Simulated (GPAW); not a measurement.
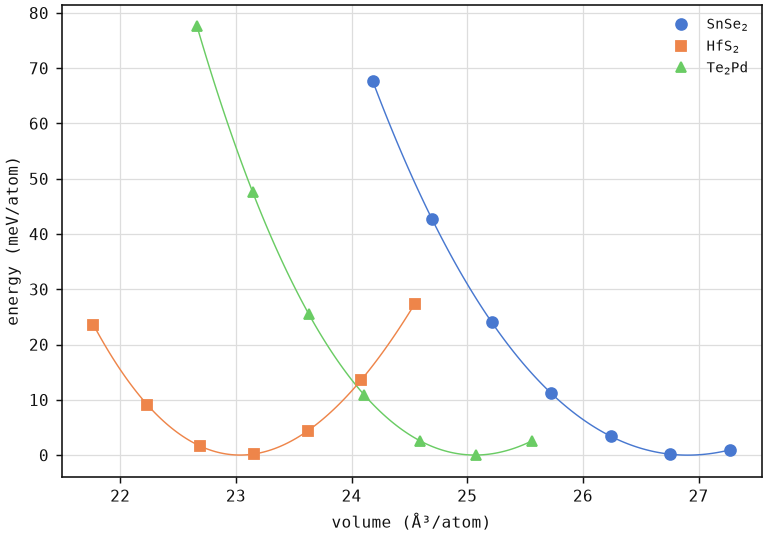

The plot gives the computed energy against volume, with one curve for each compound, for HfS₂, SnSe₂ and Te₂Pd (all in space group P-3m1 (No. 164)).

Calculation (GPAW 26.7.0): PAW DFT in plane waves, on a grid or in atomic orbitals, no spin polarisation; energies at scaled volumes of the given cell, shape and fractions fixed, counted from the fit's minimum, third-order Birch-Murnaghan fit. Level: C09-vdW.

```tsv
setting	value
occupations	Fermi–Dirac
smearing width	0.05 eV
potentials	GPAW PAW data sets (gpaw data 1.2.1)
wave cutoff	600 eV
```

Settings that differ: SnSe2: k mesh 6×6×3; HfS2: k mesh 6×6×3; Te2Pd: k mesh 6×6×4.

Order the curves by fitted equilibrium volume, smallest first.

Answer. HfS₂ 23.036, Te₂Pd 25.067, SnSe₂ 26.906 Å³/atom.

Order the curves by fitted bulk modulus, smallest first.

Answer. SnSe₂ 63.2, Te₂Pd 88.2, HfS₂ 98.5 GPa.

Limits of the calculation: the atomic fractions, and in a volume scan the shape, are frozen while scaling, which makes layered, chain and framework solids too stiff.

Run times: 3 timed runs behind this (C09-vdW equation of state; inputs of 3 atoms) took 69 s to 2 min of wall time each, on one thread of various AMD EPYC, Arm Neoverse and Intel Xeon processors. The hosts were shared with other jobs.
